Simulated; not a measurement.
# CoO: 6 runs along one coordinate

System: CoO (4 atoms in the cell).
Method: Kohn-Sham DFT of a periodic cell, PBE, built-in PAW, spin-polarised.

The 6 runs differ only in the geometry, by an even scaling of the cell at fixed fractional positions. The structure derives from a Materials Project entry.

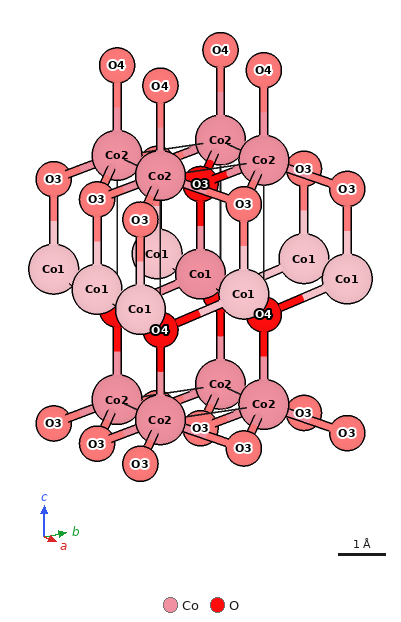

Figure 1. The structure of run 4 (ball-and-stick view of the cell of the calculation, seen slightly off an axis; neighbours outside the cell are drawn fainter; atoms are numbered from 1 in the order of the input).

## Input of run 4
```yaml
crystal:
  lattice:
    - [3.2188228225, 0.0, 0.0]
    - [-1.6094114113, 2.7875823346, 0.0]
    - [0.0, 0.0, 5.2633379358]
  atoms:
    - { symbol: Co, position: [0.3333333333, 0.6666666667, 0.50336241], spin: 2.0 }
    - { symbol: Co, position: [0.0, 0.0, 0.00347414], spin: 2.0 }
    - { symbol: O, position: [0.3333333333, 0.6666666667, 0.8715556] }
    - { symbol: O, position: [0.0, 0.0, 0.37160885] }
hamiltonian:
  xc: pbe
  pseudopotentials: { kind: paw }
magnetization:
  spin_polarized: true
kpoints:
  mp_grid: { grid: [10, 10, 5] }
scf:
  occupations: { method: fermi_dirac, width: 0.05 }
output:
  forces: true
  stress: true
  eigenvalues: true
```

Command:
```bash
dft run input.yaml --threads 2 --pin off --max-ram 5120MiB --backend cpu --events-out ev --progress --plain --runs-dir out
```

Run 3 differs from it as follows:
```diff
-    - [3.2188228225, 0.0, 0.0]
-    - [-1.6094114113, 2.7875823346, 0.0]
-    - [0.0, 0.0, 5.2633379358]
+    - [3.1976457435, 0.0, 0.0]
+    - [-1.5988228718, 2.7692424462, 0.0]
+    - [0.0, 0.0, 5.22870971]
```

## Results, with one run withheld

```tsv
run	volume per atom (Å³)	free energy per atom, from the lowest run given (meV)	pressure (GPa)	gap on the mesh (eV)
1	11.112	4.77	4.66	0.00
2	11.344	0.00	1.94	0.08
3	11.575	?	?	?
4	11.807	1.75	−3.01	0.20
5	12.038	7.70	−5.18	0.19
6	12.270	16.58	−7.16	0.18
```

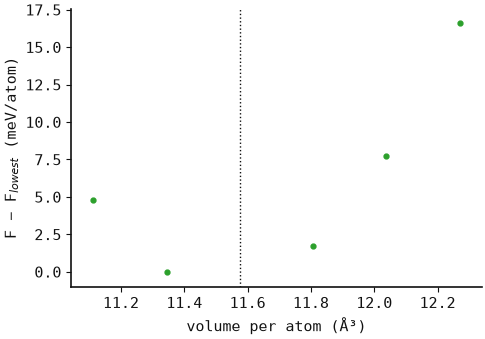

Figure 2. Free energy per atom of the runs given; the dotted line marks run 3.

Fit the runs given and predict run 3.

A cubic polynomial in V^(−2/3) (the Birch–Murnaghan form), fitted to the 5 runs given, misses them by at most 0.02 meV per atom. With x = V^(−2/3) − 0.19402 Å⁻², it reads F = 0.13235 − 1104.5 x + 2.6546e+05 x² − 3.847e+05 x³ (meV per atom). At run 3 it gives −0.90 meV per atom, and the run itself gives −0.91. The slope of the fit gives a pressure −dF/dV of −0.65 GPa there, and the run prints −0.63 GPa. The fit has its minimum at 11.515 Å³ per atom, where V d²F/dV² gives 125 GPa. Cell shape and fractional positions are held, so this is the stiffness under even scaling; the relaxed bulk modulus wasn't computed. The gap on the mesh lies between 0.00 eV (run 1) and 0.20 eV (run 4); run 3 has 0.15 eV. These are gaps of this functional on this mesh, which can miss the band edges; they aren't the measured gap.

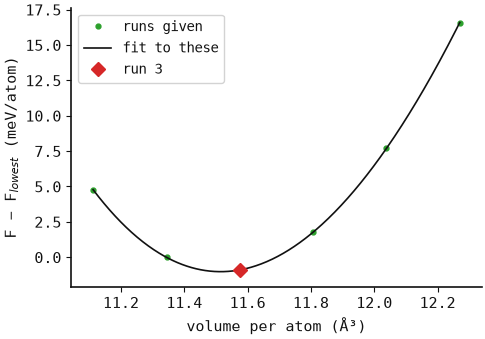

Figure 3. The fit and the withheld run.

## Output, shortened to warnings, some set-up lines, iterations and results (run 3)
```
WARN: the starting moments were not kept: 1 of 2 ended reversed and 1 kept their direction, counting a site from 0.1 μB. The largest reversed, site 1 (counted from 0, in the order of the report's site_moments_mub), started with +2.0 μB and closes at -2.1e0 μB in its sphere. The net magnetisation is 3.0e-4 μB in size, at most 0.1 of the 4 μB that the starting moments add up to as vectors. The SCF …
Basis set: ecut = 420 eV, 917 PW (Γ), exchange–correlation on 48×48×72 points (8 copies of the dense FFT grid, shifted against one another)
Symmetry: 6 space group operations
k-points: 58 of 500 (time reversal used)
Initial density: superposition of atomic densities (chi_scale 0.1, normalization cell, long waves kept (reshape's long-wave potential 0.00 eV rms))
[...]
SCF iter   1: F=—  HF=-11382.762522 eV  |F-HF|=—  |Δ(HF+E_count)|=         —  Δρ=1.13e-1 (↑1.13e-1 ↓7.23e-2)  dr2=9.91e0  dr2_m=7.54e-1  M=4.708 μB ∫|m|=4.708 μB  β_m=0.30  …
SCF iter   2: F=—  HF=-11384.124444 eV  |F-HF|=—  |Δ(HF+E_count)|=    1.36e0  Δρ=8.13e-2 (↑8.13e-2 ↓5.59e-2)  dr2=1.50e0  dr2_m=1.69e0  M=5.523 μB ∫|m|=5.523 μB  β_m=0.43  …
SCF iter   3: F=—  HF=-11384.572675 eV  |F-HF|=—  |Δ(HF+E_count)|=   4.48e-1  Δρ=4.13e-2 (↑4.13e-2 ↓3.63e-2)  dr2=5.62e-1  dr2_m=4.99e-1  M=5.641 μB ∫|m|=5.642 μB  β_m=0.65  …
SCF iter   4: F=—  HF=-11384.715933 eV  |F-HF|=—  |Δ(HF+E_count)|=   1.43e-1  Δρ=9.46e-3 (↑6.62e-3 ↓9.46e-3)  dr2=6.56e-2  dr2_m=8.39e-3  M=5.825 μB ∫|m|=5.828 μB  β_m=0.83  …
SCF iter   5: F=—  HF=-11384.747207 eV  |F-HF|=—  |Δ(HF+E_count)|=         —  Δρ=6.40e-3 (↑5.45e-3 ↓6.40e-3)  dr2=3.55e-2  dr2_m=6.13e-4  M=5.872 μB ∫|m|=5.875 μB  β_m=0.83  …
[... 16 lines ...]
SCF iter  22: F=—  HF=-11384.899330 eV  |F-HF|=—  |Δ(HF+E_count)|=   4.69e-7  Δρ=1.94e-5 (↑1.94e-5 ↓1.66e-5)  dr2=9.06e-7  dr2_m=3.21e-9  M=-0.000 μB ∫|m|=5.105 μB  β_m=0.99  …
SCF iter  23: F=—  HF=-11384.899330 eV  |F-HF|=—  |Δ(HF+E_count)|=   4.83e-8  Δρ=8.36e-6 (↑5.88e-6 ↓8.36e-6)  dr2=1.07e-7  dr2_m=2.69e-9  M=-0.000 μB ∫|m|=5.105 μB  β_m=1.00  …
SCF iter  24: F=—  HF=-11384.899330 eV  |F-HF|=—  |Δ(HF+E_count)|=   2.34e-8  Δρ=1.13e-5 (↑1.02e-5 ↓1.13e-5)  dr2=1.78e-7  dr2_m=3.42e-9  M=-0.000 μB ∫|m|=5.105 μB  β_m=0.84  …
SCF iter  25: F=-11384.899330 eV  HF=-11384.899330 eV  |F-HF|=4.05e-9  |Δ(HF+E_count)|=   1.24e-8  Δρ=2.09e-6 (↑1.43e-6 ↓2.09e-6)  dr2=7.98e-9  dr2_m=2.18e-10  M=-0.000 μB …
SCF 1 converged in 25 iterations: F = -11384.899330 eV  dr2 = 7.98e-9
WARN: the starting moments were not kept: 1 of 2 ended reversed and 1 kept their direction, counting a site from 0.1 μB. The largest reversed, site 1 (counted from 0, in the order of the report's site_moments_mub), started with +2.0 μB and closes at -2.1e0 μB in its sphere. The net magnetisation is …
SCF converged after 25 iterations
Magnetization: -0.0003 μB (22.9998 up, 23.0002 down)
Absolute magnetization: 5.1045 μB (∫|ρ↑−ρ↓|, with the PAW one-centre terms)
Spin contamination: 2.5720 ħ² per cell (⟨S²⟩ above its minimum at these occupations)
Per-site moments (μB) at R_I (Å): [(2.1336326247010255, 0.7941348144299109), (-2.1336162899015534, 0.7940086822655766), (-0.1540844045236698, 0.7941348144299109), (0.15396501487987202, 0.7940086822655766)]
Free energy (F): -11384.899330 eV
Harris-Foulkes:  -11384.899330 eV  (|F-HF|=4.05e-9)
Internal energy: -11384.887197 eV  (E = F + TS)
E sigma→0 (E₀):  -11384.893263 eV
Entropy (-TS):   -0.012132 eV (-3.033 meV/atom)
Fermi energy:    11.136748 eV
--- Per-component energies (eV) ---
  E_band       = -739.716789
  E_kinetic    = 1238.334171
  E_local      = -7801.260159  (includes V_loc(G=0)·N_el)
  E_nonlocal   = 1026.099530
  E_hartree    = 3221.529954
  E_xc         = -457.451902
  E_vxc        = -587.768417  (∫ρ·V_xc dr)
  E_paw        = -3353.827191  (= ΣΔE_a)
  E_vpaw       = -1058.187712  (= ΣTr[D̂ρ^β])
  E_aug_tail   = 0.005199  (compensation charges beyond the density's cutoff)
  E_ewald      = -5258.316798
  E_smearing   = -0.012132  (= −TS)
  E_closure    = 0.000000  (closes the sum)
  Σ components = -11384.899330   (vs F -11384.899330, Δ=0.00e0)
--- Forces (eV/Å), atoms counted from 1 ---
  atom   1  Co     0.00000000    -0.00000000     0.17275864
  atom   2  Co     0.00000000     0.00000000     0.16583052
  atom   3  O     -0.00000000     0.00000000    -0.16855594
  atom   4  O      0.00000000     0.00000000    -0.17002354
  max |Σ_I F_I| component: 9.69e-6 eV/Å
[...]
```

The program warns: starting moments were lost or changed; no lower state was ruled out. Semilocal DFT without U tends to delocalise the d electrons of such compounds and to underestimate the gap.

Run times: 6 timed runs behind this (PBE single point; inputs of 4 atoms) needed 20 to 23 s of wall time each (median 22 s), on 2 threads of Arm Neoverse V1. The hosts were shared with other jobs. The program was a development build.
